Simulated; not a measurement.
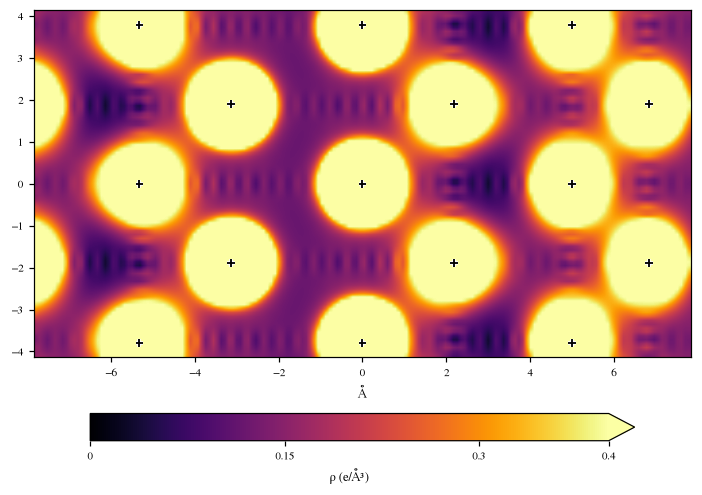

The valence electron density on a plane through atoms (crosses mark nuclei in the plane).

Computed with DFT PBE, scalar-relativistic, plane waves, PAW.

Candidates:
A. In2Pt, a = 6.48 Å, b = 6.48 Å, c = 6.48 Å, α = 90.00°, β = 90.00°, γ = 90.00°. Space group Fm-3m.
B. HfGe2, a = 3.84 Å, b = 14.98 Å, c = 3.79 Å, α = 90.00°, β = 90.00°, γ = 90.00°. Space group Cmcm.

Which candidate gave the map?

Candidate B: HfGe2 on the (100) plane of the conventional cell, which holds Hf and Ge. Ge–Ge (2.64 Å): ρ is about 0.33 e/Å³ halfway. Hf–Ge (2.89 Å): ρ at the midpoint is about 0.26 e/Å³.

Of two timed runs behind this (inputs of 3 to 12 atoms), the shorter needed 37 s of wall time and the longer 4.6 min, on one thread of Arm Neoverse V2. The hosts were shared, and the program was a development build.
